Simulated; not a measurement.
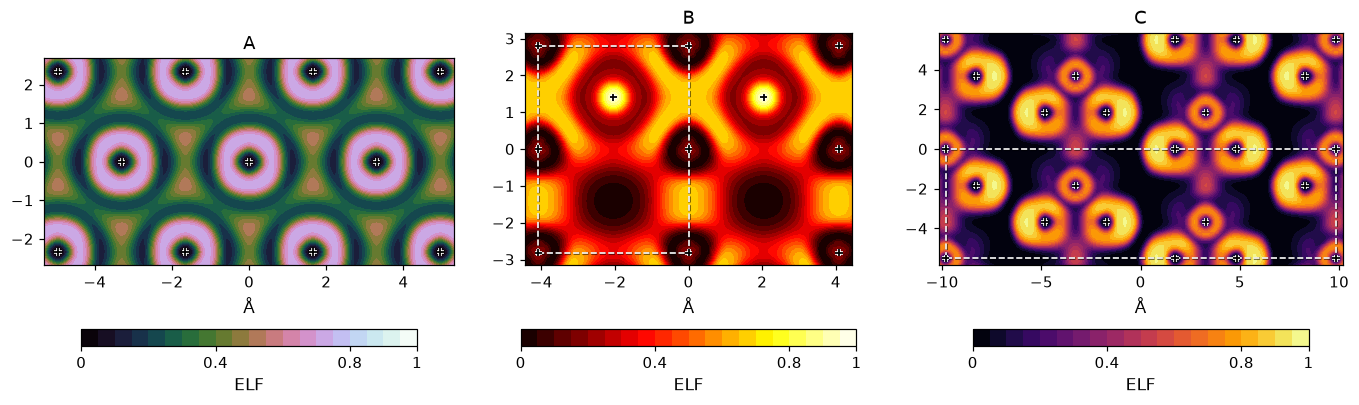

The electron localisation function of 3 systems, each on a plane through atoms (crosses mark nuclei in the plane).

Computed with an electronic-structure code, DFT r2SCAN, scalar-relativistic, plane waves, PAW.

System 1: WS₂, the (110) plane of the conventional cell. Space group R3m; a cell that goes back to a database of computed crystals (as listed there, or changed since), not necessarily the ambient phase.

System 2: Ta, the (110) plane of the conventional cell. Space group Im-3m; a cell that goes back to a database of computed crystals (as listed there, or changed since), not necessarily the ambient phase.

System 3: Al₂Cu, the (100) plane of the conventional cell. Space group I4/mmm; a structure from a database of computed crystals, not necessarily the ambient phase; changed on purpose from its base cell (uniaxial strain along c, a, b and atoms relaxed: -2.0 %); computed without spin polarisation.

```cif
data_structure
_symmetry_space_group_name_H-M 'P 1'
_symmetry_Int_Tables_number 1
_cell_length_a 4.0804
_cell_length_b 4.0804
_cell_length_c 5.6195
_cell_angle_alpha 90.000
_cell_angle_beta 90.000
_cell_angle_gamma 90.000
_cell_volume 93.56
loop_
_atom_site_label
_atom_site_type_symbol
_atom_site_fract_x
_atom_site_fract_y
_atom_site_fract_z
_atom_site_occupancy
Al1 Al 0.50000 0.00000 0.25000 1
Al2 Al 0.00000 0.50000 0.25000 1
Al3 Al 0.00000 0.50000 0.75000 1
Al4 Al 0.50000 0.00000 0.75000 1
Cu1 Cu 0.00000 0.00000 0.50000 1
Cu2 Cu 0.50000 0.50000 0.00000 1
```

**Which map belongs to which system?**

Panel A is system 2, Ta: the plane holds Ta. Ta–Ta (2.86 Å): the ELF is about 0.30 at the midpoint; no localised pair shows between them. Panel B is system 3, Al₂Cu: the plane holds Al and Cu. Al–Cu (2.48 Å): the ELF peaks at about 0.70 between the atoms. Panel C is system 1, WS₂: the plane holds W and S. W–S (2.41 Å): the ELF peaks at about 0.85 in the valence shell of S, 0.8 Å from its nucleus, and is about 0.50 at the midpoint.

Wall times: r2SCAN single point (2 runs, 2 to 9 atoms), 23 to 67 s each; r2SCAN cell relaxation (6 atoms), 3.9 min. They ran on one thread of various AMD EPYC, Arm Neoverse and Intel Xeon processors. Launch command: `dft run input.yaml --threads 1 --pin off --max-ram 2560MiB --backend cpu --events-out ev --progress --plain --runs-dir out`. The times give a sense of scale, and aren't a controlled comparison. The hosts were shared, and the program was a development build.
